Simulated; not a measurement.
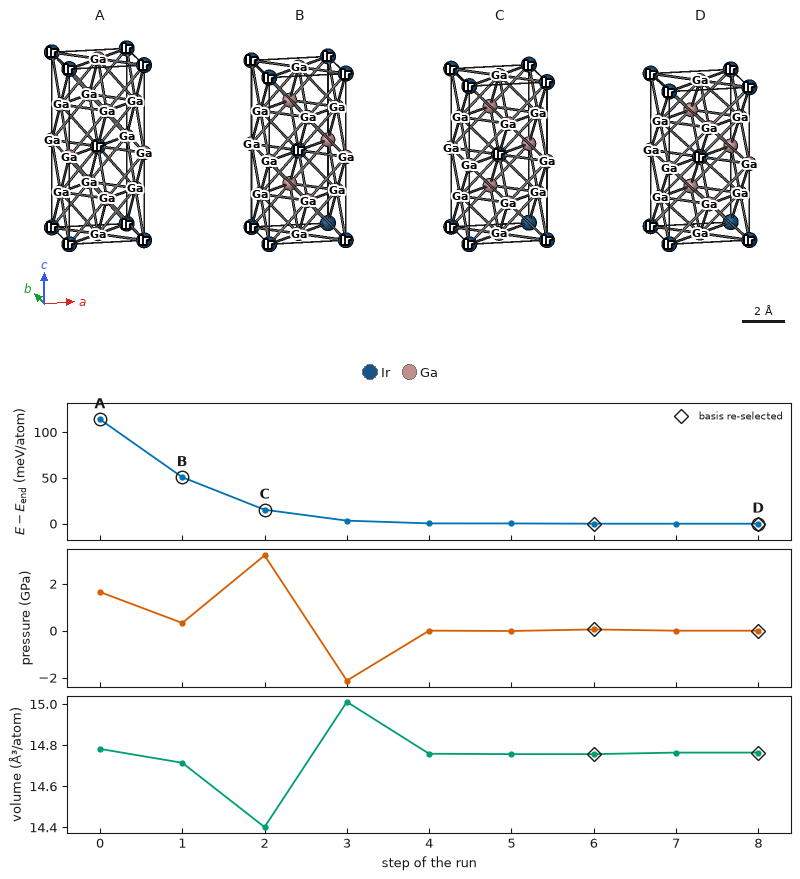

Frames of a relaxation of solid Ga3Ir (a generated structure, set up in I4/mmm), marked on the history of the run. A ball-and-stick model of the conventional cell (2 times the calculation's cell), seen slightly off an axis. Lengths and directions refer to the drawn axes.

Case: Zr → Ir on all its sites, cell and atoms relaxed.

Method: DFT PBEsol, scalar-relativistic, plane waves, PAW. (plane-wave cutoff 420 eV; k-point mesh 16 × 16 × 16; occupations gaussian; smearing width 0.1 eV; no spin polarisation; cell and atoms relaxed; force threshold 0.01 eV/Å; at most 60 steps)

Q: Describe the path.

A: No atom moves by more than 0.005 Å relative to the cell. The volume changes by −0.1 %, with a = b 3.697 → 3.957 Å (+7.0 %), c 8.652 → 7.542 Å (−12.8 %). Some distances before and after: Ga–Ir 2.614 → 2.798 Å, Ga–Ga 2.614 → 2.798 Å, Ga–Ga 2.845 → 2.733 Å, Ga–Ir 2.845 → 2.733 Å. The space group stays I4/mmm (No. 139). After 6 accepted moves (8 points after the start) the energy has fallen by 114 meV per atom. All forces vanish by symmetry, so only the cell relaxes. The pressure goes from 1.65 to 0.01 GPa. The SCF was repeated twice at an unchanged geometry on a basis and grid sized afresh for the cell, which shifted the energy by 0.3 meV per atom at most. Cost: 5.3 min on 1 thread of Intel(R) Xeon(R) Platinum 8488C (Sapphire Rapids) (shared host), peak memory 0.93 GiB. From step 0 to 1: volume −0.5 %, energy −63.2 meV per atom. From step 1 to 2: volume −2.1 %, energy −35.5 meV per atom. From step 2 to 8: volume +2.5 %, energy −15.3 meV per atom.
